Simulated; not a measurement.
A series of calculations on HfN

### Scan

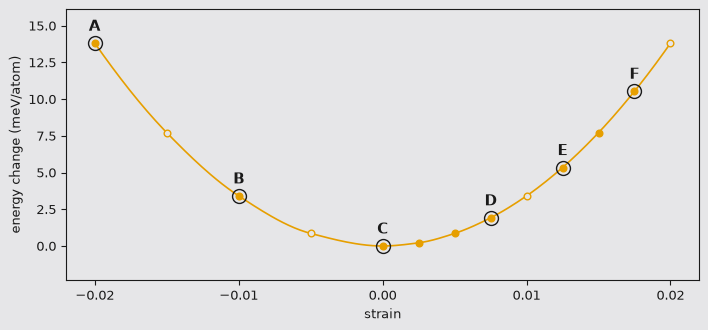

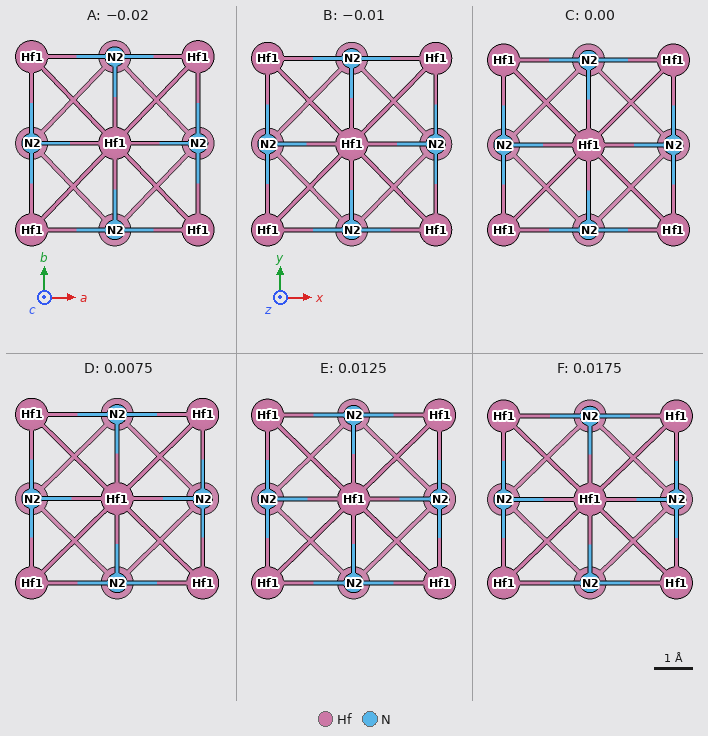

A scan of solid HfN (Fm-3m): the cell is strained along x and oppositely along y, with the atoms kept at their fractional coordinates. x, y and z are the Cartesian axes of the input. The lettered frames are marked on the plot. Hollow markers are points alike by symmetry, not computed again. The picture is a ball-and-stick view of the conventional cell (4 times the calculation's cell), seen along the c axis. Lengths and directions refer to the drawn axes.

Level of theory: DFT PBEsol, scalar-relativistic, plane waves, PAW. Settings: plane-wave cutoff 420 eV; k-point mesh 18 × 18 × 18; occupations gaussian; smearing width 0.15 eV; no spin polarisation. Energies (free energies at the smearing named) are counted from the cell as listed in its source, which wasn't relaxed.

Q: Read off the main features of the energy profile.

A: Of the computed points the lowest is at the strain 0.00, 0.0 meV/atom. The end points stand at 13.8 meV/atom (−0.02) and 13.8 meV/atom (0.02). The unrelaxed reference is under a pressure of −3.0 GPa. The distortion takes the space group from Fm-3m to Fmmm. At the strain −0.02 the cell of the drawing goes a 4.518 → 4.428 Å, b 4.518 → 4.608 Å.

### Scan

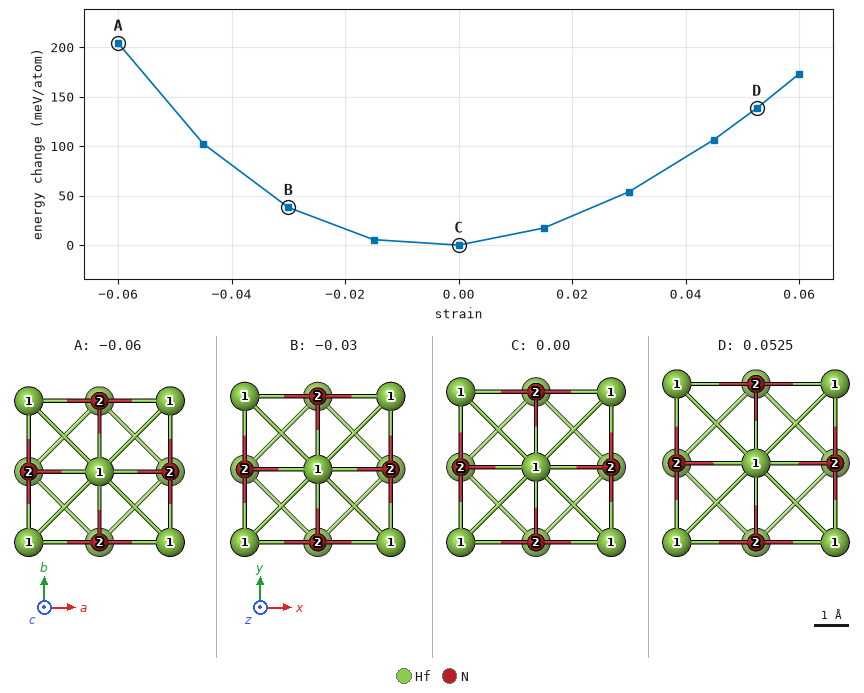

A scan of a crystal of HfN (Fm-3m): the cell is strained equally along x and y, with the atoms kept at their fractional coordinates. x, y and z are the Cartesian axes of the input. The lettered frames are marked on the plot. A ball-and-stick model of the conventional cell (4 times the calculation's cell), seen along the c axis. Lengths and directions refer to the drawn axes.

Level of theory: DFT PBEsol, scalar-relativistic, plane waves, PAW. Settings: plane-wave cutoff 420 eV; k-point mesh 18 × 18 × 18; occupations gaussian; smearing width 0.15 eV; no spin polarisation. Energies (free energies at the smearing named) are counted from the cell as listed in its source, which wasn't relaxed.

**What does the scan show?**

The lowest computed point lies at the strain 0.00 (0.0 meV/atom). The end points stand at 204.3 meV/atom (−0.06) and 173.2 meV/atom (0.06). The unrelaxed reference is under a pressure of −3.0 GPa, which tilts the curve. The distortion takes the space group from Fm-3m to I4/mmm. At the strain −0.06 the cell of the drawing goes a 4.518 → 4.247 Å, b 4.518 → 4.247 Å.

### Energy map

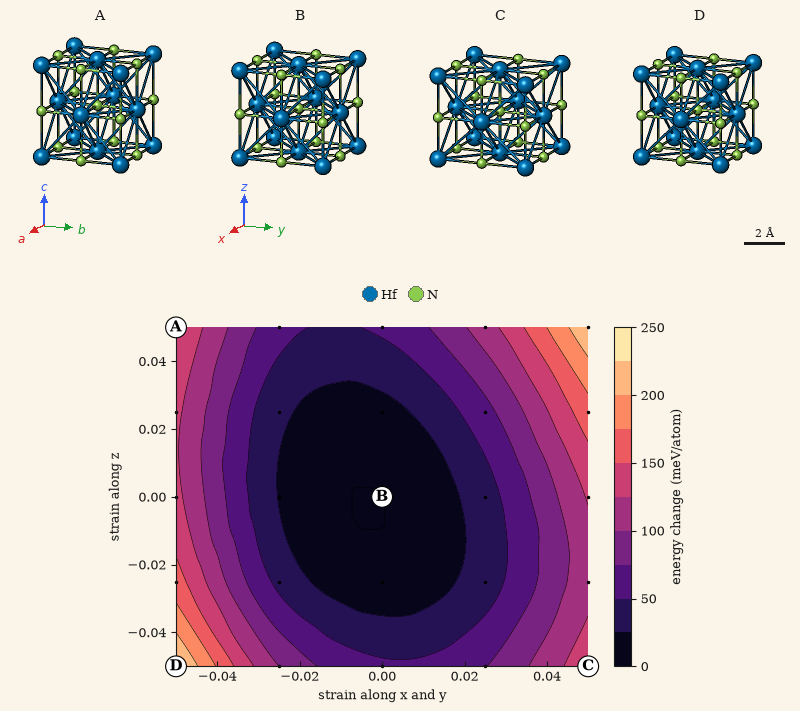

A scan of a crystal of HfN (Fm-3m): the cell is strained equally along x and y and separately along z, with the atoms kept at their fractional coordinates. x, y and z are the Cartesian axes of the input. The map is interpolated between the computed points (dots). The lettered frames are marked on it. Style: ball-and-stick. Shown: the conventional cell (4 times the calculation's cell), slightly off an axis. Lengths and directions refer to the drawn axes.

Level of theory: DFT PBEsol, scalar-relativistic, plane waves, PAW. Set-up: plane-wave cutoff 420 eV; k-point mesh 18 × 18 × 18; occupations gaussian; smearing width 0.15 eV; no spin polarisation. Energies (free energies at the smearing named) are counted from the cell as listed in its source, which wasn't relaxed.

**What does the map show?**

In pairs of (strain along x and y; strain along z): the lowest computed point lies at (0.000, 0.000) (0.0 meV/atom), the highest at (−0.050, −0.050) (229.0 meV/atom). The valley is tilted: raising the in-plane strain is made harder by raising the strain along z. Over the ranges scanned the energy rises more along the first axis, the in-plane strain. The pressure runs from −31.9 GPa at (0.050, 0.050) to 55.0 GPa at (−0.050, −0.050). The frames lie at A (−0.050, 0.050): 150.1 meV/atom, B (0.000, 0.000): 0.0 meV/atom, C (0.050, −0.050): 141.9 meV/atom, D (−0.050, −0.050): 229.0 meV/atom.

Time and hardware: 42 of the runs behind this (PBEsol single point; inputs of 2 atoms) needed 2.9 to 24 s of wall time each (median 13 s), on one thread of Arm Neoverse V1 or Intel Xeon 6975P-C (Granite Rapids). Launch command: `dft run input.yaml --threads 1 --pin off --max-ram 2560MiB --backend cpu --events-out ev --progress --plain --runs-dir out`. The hosts were shared, so the times are rough. The program was a development build.
